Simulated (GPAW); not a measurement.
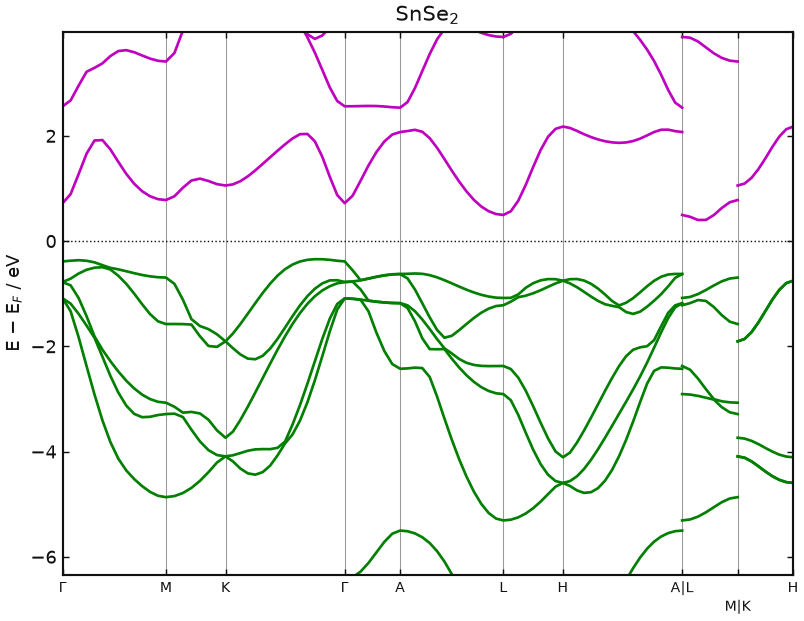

Band structure. Energies are counted from the Fermi level.

System: CdI2-type SnSe₂, space group P-3m1 (No. 164), 3 atoms in the cell; a = 3.811 Å, c = 6.136 Å (hexagonal axes).

Computed with GPAW: PBE, GPAW PAW data sets (gpaw-data 1.2.1), no spin polarisation, no spin-orbit coupling, 6×6×3 k mesh, Fermi-Dirac smearing of 0.05 eV.

Is there a gap? Give its size, its kind and where the band edges lie.

The material is gapped. The gap along this path is 0.75 eV and indirect, from the valence-band top between K and Γ to the conduction-band bottom between L and M; the smallest direct gap is 1.11 eV, at Γ. At L the lowest conduction band lies only 0.10 eV higher. At Γ the top valence band lies only 0.04 eV lower.

How much do the top valence band and the lowest conduction band disperse along the path?

The top valence band spans 1.6 eV and the lowest conduction band 1.8 eV.

Spin-orbit coupling is left out, which matters for Sn and Se. LDA, GGA and most meta-GGA functionals understate gaps.

The PBE band structure behind this (3 atoms in its input) took 4.9 min of wall time on one thread of AMD EPYC 7R43 (Zen 3). The host was shared with other jobs, which can slow a run.
